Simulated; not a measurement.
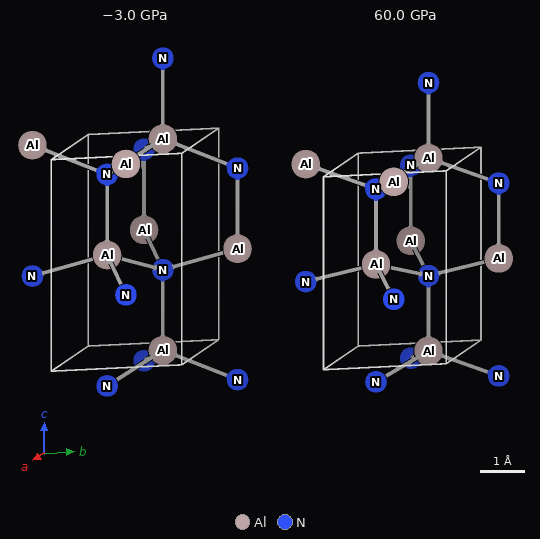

A crystal of AlN (set up in P6_3mc), relaxed (cell and atoms) at several target pressures. The picture shows the first and the last member. The picture is a ball-and-stick view of the cell of the calculation, seen slightly off an axis.

Computed with an electronic-structure code: DFT r2SCAN, scalar-relativistic, plane waves, PAW. Set-up: plane-wave cutoff 500 eV; k-point mesh 12 × 12 × 6; occupations gaussian; smearing width 0.02 eV; no spin polarisation; cell and atoms relaxed; force threshold 0.008 eV/Å.

```tsv
pressure (GPa)	volume (Å³/atom)	a (Å)	c (Å)	band gap (eV)
−3.0	10.556	3.121	5.006	4.75
0.0	10.403	3.107	4.979	4.88
3.0	?	?	?	?
8.0	10.040	3.073	4.912	5.19
15.0	9.765	3.047	4.859	5.44
30.0	9.272	3.000	4.757	5.75
60.0	8.526	2.937	4.565	5.73
```

**One row is withheld. What does the calculation give there?**

Murnaghan's form V = V₀(1 + B′P/B₀)^(−1/B′), with V₀ = 10.403 Å³ from the row at zero pressure, fits the other rows with B₀ = 213 GPa and B′ = 3.30 (largest miss 0.005 Å³). At 3.0 GPa it gives 10.403 × (1 + 3.30 × 3.0/213)^(−1/3.30) = 10.261 Å³ per atom. The calculation gives 10.258 Å³/atom (a = 3.093 Å, c = 4.952 Å). The estimate is 0.003 Å³/atom too high. For the gap a parabola through the rows −3.0, 0.0, 8.0 gives 5.00 eV, and the calculation 5.00 eV (semilocal gaps, lower than measured ones as a rule). From the first member to the last: Al–N 1.897 → 1.767 Å, Al–N 1.909 → 1.786 Å.

The whole series:

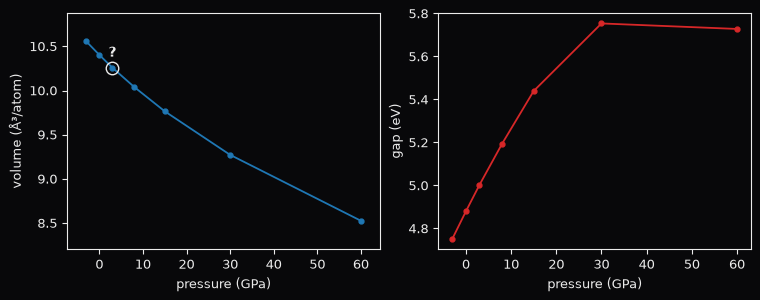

Whether another phase lies lower wasn't checked.

Time and hardware: 7 of the runs behind this (inputs of 4 atoms) took 28 to 43 s of wall time each (median 31 s), on one thread of Arm Neoverse V1 or Arm Neoverse V2. For example: r2SCAN cell relaxation, 33 s. Launch command: `dft run input.yaml --threads 1 --pin off --max-ram 2560MiB --backend cpu --events-out ev --progress --plain --runs-dir out`. The hosts were shared, so the times are rough. The program was a development build.
